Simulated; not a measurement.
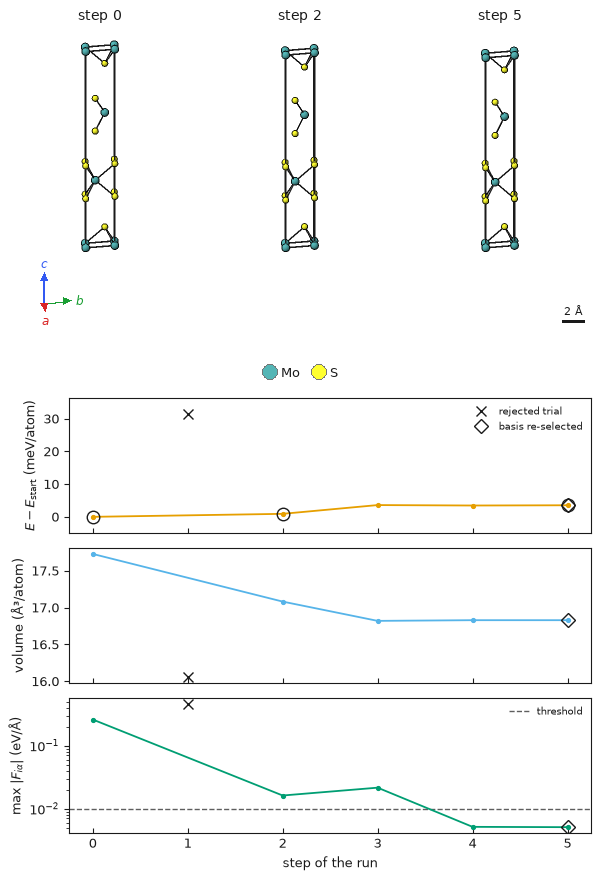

Frames of a relaxation of solid MoS$_{2}$ (set up in R3m), marked on the history of the run. Style: ball-and-stick. Shown: the conventional cell (3 times the calculation's cell), from a free direction. Lengths and directions refer to the drawn axes.

The run lets cell and atoms move.

Theory: Kohn-Sham DFT of a periodic cell, PBEsol, built-in PAW.

The input:
```yaml
crystal:
  lattice:
    - [1.58, 0.9122134253, 6.15]
    - [-1.58, 0.9122134253, 6.15]
    - [0.0, -1.8244268506, 6.15]
  atoms:
    - { symbol: Mo, position: [0.0, 0.0, 0.0] }
    - { symbol: S, position: [0.417, 0.417, 0.417] }
    - { symbol: S, position: [0.25, 0.25, 0.25] }
hamiltonian:
  xc: pbesol
  pseudopotentials: { kind: paw }
kpoints:
  mp_grid: { grid: [10, 10, 10] }
scf:
  occupations: { method: fermi_dirac, width: 0.05 }
output:
  forces: true
  stress: true
  eigenvalues: true
relax:
  f_tol: 0.01
  max_steps: 40
  cell: { stress_tol: 0.05, p_target: 2.0 }
```

Launched with:
```bash
dft run input.yaml --threads 2 --pin off --max-ram 5632MiB --backend cpu --events-out ev --progress --plain --runs-dir out
```

What happens along the run?

The energy rises by 3.5 meV per atom in 3 accepted moves (5 points after the start). With the target pressure of 2 GPa, the enthalpy E + pV changes by −7.7 meV per atom. Largest force component: 0.26 eV/Å at the start, 0.0051 eV/Å at the end. The pressure goes from 0.34 to 2.00 GPa. The line search rejected the trial step at point 1 of the run, counted from 0. The SCF was repeated once at an unchanged geometry on a basis and grid sized afresh for the cell, which shifted the energy by 0.1 meV per atom at most. The largest move relative to the cell is that of an S atom, 0.068 Å along −c. By element the largest moves are S 0.068 Å, Mo 0.001 Å. The volume changes by −5.1 %, with a = b 3.160 → 3.129 Å (−1.0 %), c 18.450 → 17.867 Å (−3.2 %). The space group stays R3m (No. 160). Energy changes below include the shifts from bases selected anew. From step 0 to 2: S atoms move most (0.05 Å), volume −3.6 %, energy +0.9 meV per atom. From step 2 to 5: S atoms move most (0.02 Å), volume −1.5 %, energy +2.6 meV per atom.

Limits of the set-up: without a dispersion correction the spacing of layers or molecules that only dispersion holds together is unreliable.

The PBEsol cell relaxation behind this (3 atoms in its input) took 29 s of wall time on 2 threads of Arm Neoverse V2, with a peak memory of 0.42 GiB. The host was shared, and the program was a development build.
